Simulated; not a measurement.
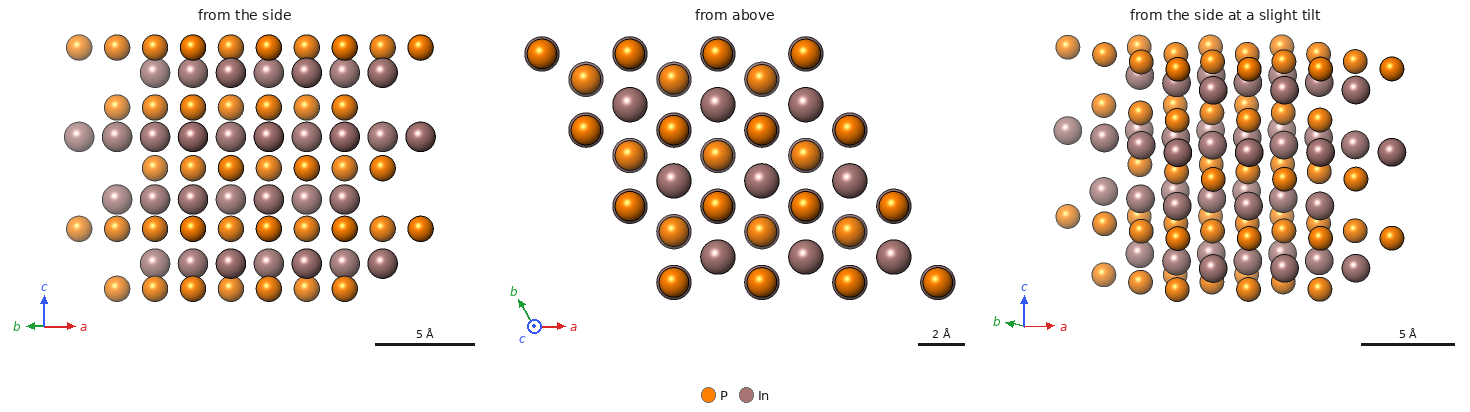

A spheres-only picture of a periodic slab, seen from the side, from above and from the side at a slight tilt. The surface normal points up in side views; the vacuum is left out. 3×3 cells are drawn in the plane, with atoms at the edges repeated.

The cell holds 4 In, 5 P. The slab was cut from bulk InP (Fm-3m).

> Which elements lie outermost on each side?

The top face ends in P, the bottom face in P. The two faces are alike.

> How far does the slab extend along the normal?

About 12 Å from the lowest to the highest atom.

> How are the atomic planes stacked?

Nine planes: P / In / P / In / P / In / P / In / P.

> What facet is shown?

(1 1 1).

Provenance: a structure as deposited in the Crystallography Open Database, from which, or from its relaxed cell, a slab was cut. The atoms were relaxed in a fixed cell with DFT PBEsol, scalar-relativistic, plane waves, PAW.

Run time: the PBEsol relaxation behind this (9 atoms in its input) took 2.8 min of wall time on one thread (processor not recorded). The program was a development build.
